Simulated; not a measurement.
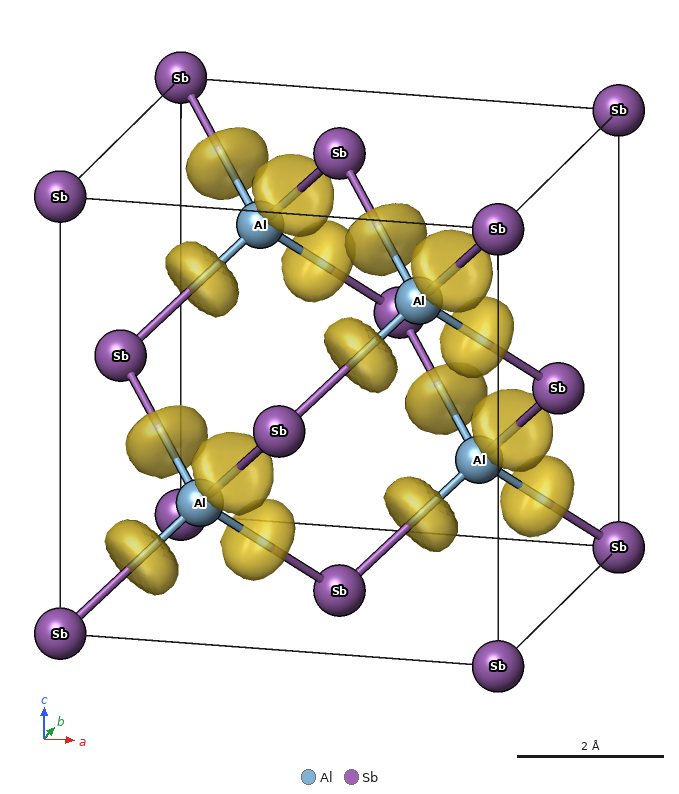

The picture shows: AlSb. Isosurface of the electron localisation function at 0.8 (yellow), seen slightly off an axis. Core shells and regions of very low density are left out. Sticks mark near contacts.

Space group F-43m; computed pressure about −3 GPa in this cell.

Method: DFT LDA, scalar-relativistic, plane waves, PAW.

Core electrons are frozen (PAW), and the valence fields are smoothed inside the atomic spheres.

```
CELL_PARAMETERS angstrom
6.22449 0.00000 0.00000
0.00000 0.00000 -6.22449
0.00000 6.22449 0.00000
ATOMIC_POSITIONS crystal
Al 0.75000 0.75000 0.25000
Al 0.25000 0.75000 0.75000
Al 0.25000 0.25000 0.25000
Al 0.75000 0.25000 0.75000
Sb 0.50000 0.50000 0.00000
Sb 0.00000 0.50000 0.50000
Sb 0.00000 0.00000 0.00000
Sb 0.50000 0.00000 0.50000
```

Where are the electrons localised?

Answer. The surface consists of 16 regions between bonded Al–Sb atoms (shared pairs), counted in one cell of 8 atoms. Any copies at cell faces, edges or corners count once. Along the contacts the grid gives the following. Al–Sb (2.70 Å): the ELF peaks at about 0.90 between the atoms (localised, covalent bonding).

Run time: the LDA single point behind this (2 atoms in its input) took 28 s (wall time) on one thread of Arm Neoverse V1, with a peak memory of 0.31 GiB. Command: `dft run input.yaml --threads 1 --pin off --max-ram 3584MiB --backend cpu --events-out ev --progress --plain --runs-dir out`. The host was shared with other jobs. The program was a development build.
